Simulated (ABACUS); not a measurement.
Ti₃AlC: single-point calculation (part 1 of 2)

Ti₃AlC (P1, 5 atoms in the cell), computed with Kohn-Sham DFT of a periodic cell, PBE, PseudoDojo NC SR 0.4.1 PBE standard, no spin polarisation (ABACUS 3.10.1).

The structure derives from a Materials Project entry. It belongs to a series of runs on one base structure; here: atoms moved at random by about 0.05 A.

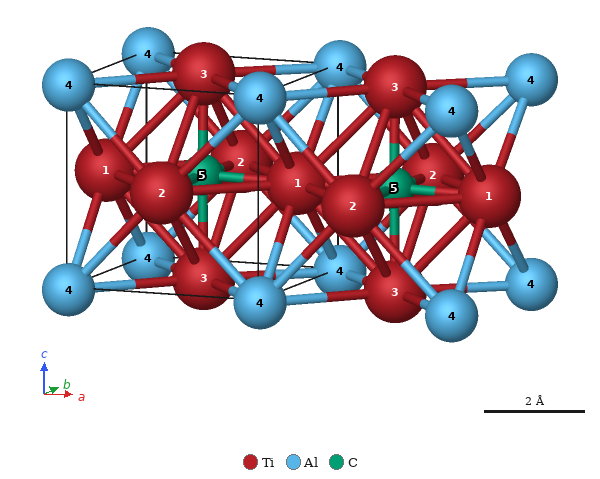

*The structure as given in the input (ball-and-stick view of the cell of the calculation, repeated 2 × 1 × 1, seen slightly off an axis; atoms are numbered from 1 in the order of the input).*

Near neighbours in the crystal (not all of them lie inside the picture): Ti has 4 Al at 2.86 to 3.03 Å, 2 C at 2.05 to 2.12 Å and 8 Ti at 2.89 to 3.01 Å; Al has 12 Ti at 2.86 to 3.03 Å; C has 6 Ti at 2.05 to 2.12 Å.

**Input**
```
INPUT_PARAMETERS
suffix              Ti3AlC
calculation         scf
basis_type          pw
pseudo_dir          ./
symmetry            1
dft_functional      pbe
ecutwfc             84
pseudo_rcut         10
nspin               1
nbands              27
ks_solver           dav
smearing_method     fd
smearing_sigma      0.00367493
scf_thr             1e-08
scf_nmax            100
mixing_type         broyden
mixing_beta         0.7
cal_force           1
cal_stress          1
out_chg             1
out_pot             2
out_elf             1
```

**File STRU**
```
ATOMIC_SPECIES
Ti 47.8670 Ti.upf
Al 26.9815 Al.upf
C 12.0110 C.upf

LATTICE_CONSTANT
1.8897261246

LATTICE_VECTORS
4.1699373300 0.0000000000 0.0000000000
0.0000000000 4.1699373300 0.0000000000
0.0000000000 0.0000000000 4.1699373300

ATOMIC_POSITIONS
Direct

Ti
0.0
3
0.0008880000 0.4944350000 0.4954410000 1 1 1
0.4977890000 -0.0057140000 0.4927050000 1 1 1
0.5020680000 0.5115740000 -0.0043830000 1 1 1

Al
0.0
1
0.0122940000 -0.0068060000 -0.0110520000 1 1 1

C
0.0
1
0.4983190000 0.5035280000 0.5041140000 1 1 1
```

**File KPT**
```
K_POINTS
0
Gamma
7 7 7 0 0 0
```

Hardware: 4 threads of Intel Xeon @ 2.50GHz (Skylake/Cascade Lake), 16 GiB of memory available, shared host.

Launched with:
```bash
OMP_NUM_THREADS=1 mpirun -np 4 abacus > log
```

**Output**
```
ABACUS v3.10.1

               Atomic-orbital Based Ab-initio Computation at UStc

 ------------------------------------------------------------------------------------

 READING GENERAL INFORMATION
                           global_out_dir = OUT.Ti3AlC/
                           global_in_card = INPUT
                               pseudo_dir = ./
                              orbital_dir =
                                    DSIZE = 4
                                    GSIZE = 1

 READING UNITCELL INFORMATION
                                    ntype = 3
                  lattice constant (Bohr) = 1.88973
              lattice constant (Angstrom) = 1

 READING ATOM TYPE 1
                               atom label = Ti
                      L=0, number of zeta = 1
                      L=1, number of zeta = 1
                      L=2, number of zeta = 1
             number of atom for this type = 3

 READING ATOM TYPE 2
                               atom label = Al
                      L=0, number of zeta = 1
                      L=1, number of zeta = 1
                      L=2, number of zeta = 1
             number of atom for this type = 1

 READING ATOM TYPE 3
                               atom label = C
                      L=0, number of zeta = 1
                      L=1, number of zeta = 1
                      L=2, number of zeta = 1
             number of atom for this type = 1

                        TOTAL ATOM NUMBER = 5
DIRECT COORDINATES
    atom                   x                   y                   z     mag                  vx                  vy                  vz
taud_Ti1            0.0008880000        0.4944350000        0.4954410000  0.0000        0.0000000000        0.0000000000        0.0000000000
taud_Ti2            0.4977890000        0.9942860000        0.4927050000  0.0000        0.0000000000        0.0000000000        0.0000000000
taud_Ti3            0.5020680000        0.5115740000        0.9956170000  0.0000        0.0000000000        0.0000000000        0.0000000000
taud_Al1            0.0122940000        0.9931940000        0.9889480000  0.0000        0.0000000000        0.0000000000        0.0000000000
taud_C1            0.4983190000        0.5035280000        0.5041140000  0.0000        0.0000000000        0.0000000000        0.0000000000

                          Volume (Bohr^3) = 489.311
                             Volume (A^3) = 72.5084

 Lattice vectors: (Cartesian coordinate: in unit of a_0)
             +4.16994                  +0                  +0
                   +0            +4.16994                  +0
                   +0                  +0            +4.16994
 Reciprocal vectors: (Cartesian coordinate: in unit of 2 pi/a_0)
            +0.239812                  -0                  +0
                   -0           +0.239812                  -0
                   +0                  -0           +0.239812
 The esolver type has been set to : ksdft_pw

                PAO radial cut off (Bohr) = 10

 Read in pseudopotential file is Ti.upf
                     pseudopotential type = NC
          exchange-correlation functional = PBE
                 nonlocal core correction = 1
                        valence electrons = 12
                                     lmax = 2
                           number of zeta = 4
                     number of projectors = 6
                           L of projector = 0
                           L of projector = 0
                           L of projector = 1
                           L of projector = 1
                           L of projector = 2
                           L of projector = 2
                PAO radial cut off (Bohr) = 10

 Read in pseudopotential file is Al.upf
                     pseudopotential type = NC
          exchange-correlation functional = PBE
                 nonlocal core correction = 1
                        valence electrons = 3
                                     lmax = 2
                           number of zeta = 2
                     number of projectors = 6
                           L of projector = 0
                           L of projector = 0
                           L of projector = 1
                           L of projector = 1
                           L of projector = 2
                           L of projector = 2
                PAO radial cut off (Bohr) = 10

 Read in pseudopotential file is C.upf
                     pseudopotential type = NC
          exchange-correlation functional = PBE
                 nonlocal core correction = 1
                        valence electrons = 4
                                     lmax = 1
                           number of zeta = 2
                     number of projectors = 4
                           L of projector = 0
                           L of projector = 0
                           L of projector = 1
                           L of projector = 1
     initial pseudo atomic orbital number = 38

 SETUP THE ELECTRONS NUMBER
            electron number of element Ti = 12
      total electron number of element Ti = 36
            electron number of element Al = 3
      total electron number of element Al = 3
             electron number of element C = 4
       total electron number of element C = 4
            AUTOSET number of electrons:  = 43
                           occupied bands = 22
                                   NBANDS = 27
                                   NLOCAL = 45

%%%%%%%%%%%%%%%%%%%%%%%%%%%%%%%%%%%%%%%%%%%%%%%%%%%%%%%%%%%%%%%%%%%%%%%%%%%%%%%%%%%%%%%%%%%%%%%%%%%%%%%%%%
 Warning: the number of valence electrons in pseudopotential > 4 for Ti: [Ar] 3d2 4s2
 Pseudopotentials with additional electrons can yield (more) accurate outcomes, but may be less efficient.
 If you're confident that your chosen pseudopotential is appropriate, you can safely ignore this warning.
%%%%%%%%%%%%%%%%%%%%%%%%%%%%%%%%%%%%%%%%%%%%%%%%%%%%%%%%%%%%%%%%%%%%%%%%%%%%%%%%%%%%%%%%%%%%%%%%%%%%%%%%%%

 SETUP THE PLANE WAVE BASIS
 energy cutoff for charge/potential (unit:Ry) = 336
            fft grid for charge/potential = [ 45, 45, 45 ]
                        fft grid division = [ 1, 1, 1 ]
        big fft grid for charge/potential = [ 45, 45, 45 ]
                                     nbxx = 24300
                                     nrxx = 24300

 SETUP PLANE WAVES FOR CHARGE/POTENTIAL
                    number of plane waves = 50733
                         number of sticks = 1649

 PARALLEL PW FOR CHARGE/POTENTIAL
     PROC   COLUMNS(POT)             PW
        1            412          12682
        2            412          12682
        3            413          12687
        4            412          12682
 --------------- sum -------------------
        4           1649          50733
                            number of |g| = 436
                                  max |g| = 30.3651
                                  min |g| = 0.0575097

----------- Double Check Mixing Parameters Begin ------------
mixing_type: broyden
mixing_beta: 0.7
mixing_gg0: 1
mixing_gg0_min: 0.1
mixing_ndim: 8
----------- Double Check Mixing Parameters End ------------

 LATTICE VECTORS: (CARTESIAN COORDINATE: IN UNIT OF A0)
             +4.16994                  +0                  +0
                   +0            +4.16994                  +0
                   +0                  +0            +4.16994
                       right hand lattice = 1
                                   NORM_A = 4.16994
                                   NORM_B = 4.16994
                                   NORM_C = 4.16994
                           ALPHA (DEGREE) = 90
                           BETA  (DEGREE) = 90
                           GAMMA (DEGREE) = 90

 The lattice vectors have been changed (STRU_SIMPLE.cif)

(for optimal symmetric configuration:)
                             BRAVAIS TYPE = 1
                     BRAVAIS LATTICE NAME = 01. Cubic P (simple)
                                    ibrav = 1
                                    IBRAV = 1
                                  BRAVAIS = SIMPLE CUBIC
                       LATTICE CONSTANT A = 4.16994
Original cell was already a primitive cell.
                        ROTATION MATRICES = 48
              PURE POINT GROUP OPERATIONS = 1
                   SPACE GROUP OPERATIONS = 1
                              POINT GROUP = C_1
               POINT GROUP IN SPACE GROUP = C_1

 SETUP K-POINTS
                                    nspin = 1
                   Input type of k points = Monkhorst-Pack(Gamma)
                                   nkstot = 343
                       right hand lattice = 1
(for reciprocal lattice: )
                             BRAVAIS TYPE = 1
                     BRAVAIS LATTICE NAME = 01. Cubic P (simple)
                                    ibrav = 1
                       right hand lattice = 1
(for k-lattice: )
                             BRAVAIS TYPE = 1
                     BRAVAIS LATTICE NAME = 01. Cubic P (simple)
                                    ibrav = 1
                       right hand lattice = 1
                        ROTATION MATRICES = 48
                               nkstot_ibz = 172
K-POINTS REDUCTION ACCORDING TO SYMMETRY
     IBZ    DIRECT_X    DIRECT_Y    DIRECT_Z  WEIGHT  ibz2bz
       1  0.00000000  0.00000000  0.00000000  0.0029       0
       2  0.14285714  0.00000000  0.00000000  0.0058       1
       3  0.28571429  0.00000000  0.00000000  0.0058       2
       4  0.42857143  0.00000000  0.00000000  0.0058       3
       5  0.00000000  0.14285714  0.00000000  0.0058       7
       6  0.14285714  0.14285714  0.00000000  0.0058       8
       7  0.28571429  0.14285714  0.00000000  0.0058       9
       8  0.42857143  0.14285714  0.00000000  0.0058      10
       9  0.42857143 -0.14285714  0.00000000  0.0058      11
      10  0.28571429 -0.14285714  0.00000000  0.0058      12
      11 -0.14285714  0.14285714  0.00000000  0.0058      13
      12  0.00000000  0.28571429  0.00000000  0.0058      14
      13  0.14285714  0.28571429  0.00000000  0.0058      15
      14  0.28571429  0.28571429  0.00000000  0.0058      16
      15  0.42857143  0.28571429  0.00000000  0.0058      17
      16  0.42857143 -0.28571429  0.00000000  0.0058      18
      17 -0.28571429  0.28571429  0.00000000  0.0058      19
      18 -0.14285714  0.28571429  0.00000000  0.0058      20
      19  0.00000000  0.42857143  0.00000000  0.0058      21
      20  0.14285714  0.42857143  0.00000000  0.0058      22
      21  0.28571429  0.42857143  0.00000000  0.0058      23
      22  0.42857143  0.42857143  0.00000000  0.0058      24
      23 -0.42857143  0.42857143  0.00000000  0.0058      25
      24 -0.28571429  0.42857143  0.00000000  0.0058      26
      25 -0.14285714  0.42857143  0.00000000  0.0058      27
      26  0.00000000  0.00000000  0.14285714  0.0058      49
      27  0.14285714  0.00000000  0.14285714  0.0058      50
      28  0.28571429  0.00000000  0.14285714  0.0058      51
      29  0.42857143  0.00000000  0.14285714  0.0058      52
      30  0.42857143  0.00000000 -0.14285714  0.0058      53
[... 142 further k points ...]

                               nkstot now = 172
[... K-POINTS DIRECT COORDINATES: 172 rows ...]

           k-point number in this process = 172
       minimum distributed K point number = 172
[... stars of the k points ...]

[... K-POINTS CARTESIAN COORDINATES: 172 rows ...]

[... K-POINTS DIRECT COORDINATES: 172 rows ...]

 SETUP PLANE WAVES FOR WAVE FUNCTIONS
     energy cutoff for wavefunc (unit:Ry) = 84
              fft grid for wave functions = [ 45, 45, 45 ]
                    number of plane waves = 7689
                         number of sticks = 481

 PARALLEL PW FOR WAVE FUNCTIONS
     PROC   COLUMNS(POT)             PW
        1            120           1922
        2            120           1922
        3            120           1922
        4            121           1923
 --------------- sum -------------------
        4            481           7689

 SETUP NONLOCAL PSEUDOPOTENTIALS IN PLANE WAVE BASIS
 Ti non-local projectors:
 projector 1 L=0
 projector 2 L=0
 projector 3 L=1
 projector 4 L=1
 projector 5 L=2
 projector 6 L=2
 Al non-local projectors:
 projector 1 L=0
 projector 2 L=0
 projector 3 L=1
 projector 4 L=1
 projector 5 L=2
 projector 6 L=2
 C non-local projectors:
 projector 1 L=0
 projector 2 L=0
 projector 3 L=1
 projector 4 L=1
      TOTAL NUMBER OF NONLOCAL PROJECTORS = 80

 Init Non-Local PseudoPotential table :
 Init Non-Local-Pseudopotential done.

                                     npwx = 1610

 Make real space PAO into reciprocal space.
       max mesh points in Pseudopotential = 1001
     dq(describe PAO in reciprocal space) = 0.01
                                    max q = 1104

 number of pseudo atomic orbitals for Ti is 4
WARNING: norm of atomic wavefunction # 3 of atomic type Ti is 0.999984, renormalized
WARNING: norm of atomic wavefunction # 4 of atomic type Ti is 0.999619, renormalized

 number of pseudo atomic orbitals for Al is 2
WARNING: norm of atomic wavefunction # 1 of atomic type Al is 0.99999, renormalized
WARNING: norm of atomic wavefunction # 2 of atomic type Al is 0.998797, renormalized

 number of pseudo atomic orbitals for C is 2
WARNING: norm of atomic wavefunction # 2 of atomic type C is 0.999989, renormalized

 -------------------------------------------
 SELF-CONSISTENT
 -------------------------------------------
                                 init_chg = atomic

 PW ALGORITHM --------------- ION=   1  ELEC=   1--------------------------------

 Density error is 1.33848550358
                          Error Threshold = 0.01
----------------------------------------------------------
     Energy           Rydberg                 eV
----------------------------------------------------------
 E_KohnSham     -372.3637344954      -5066.2685176963
 E_Harris       -375.8811656274      -5114.1256234146
 E_Fermi        0.9432816949         12.8340058696
----------------------------------------------------------

 PW ALGORITHM --------------- ION=   1  ELEC=   2--------------------------------

 Density error is 3.24283772499
                          Error Threshold = 0.00311275698506
----------------------------------------------------------
     Energy           Rydberg                 eV
----------------------------------------------------------
 E_KohnSham     -372.3804116158      -5066.4954215598
 E_Harris       -365.8230749240      -4977.2782788474
 E_Fermi        0.8466521774         11.5192938361
----------------------------------------------------------

 PW ALGORITHM --------------- ION=   1  ELEC=   3--------------------------------

 Density error is 1.56229596122
                          Error Threshold = 0.00311275698506
----------------------------------------------------------
     Energy           Rydberg                 eV
----------------------------------------------------------
 E_KohnSham     -372.9084228047      -5073.6793823368
 E_Harris       -372.1342524198      -5063.1462538799
 E_Fermi        0.8856981432         12.0505414557
----------------------------------------------------------

 PW ALGORITHM --------------- ION=   1  ELEC=   4--------------------------------

 Density error is 0.105301254872
                          Error Threshold = 0.00311275698506
----------------------------------------------------------
     Energy           Rydberg                 eV
```

Cost: the PBE single point behind this (5 atoms in its input) took 4.9 min of wall time on 4 MPI ranks of Intel Xeon Platinum 8259CL (Skylake/Cascade Lake). The machine was shared with other jobs, which can slow a run.
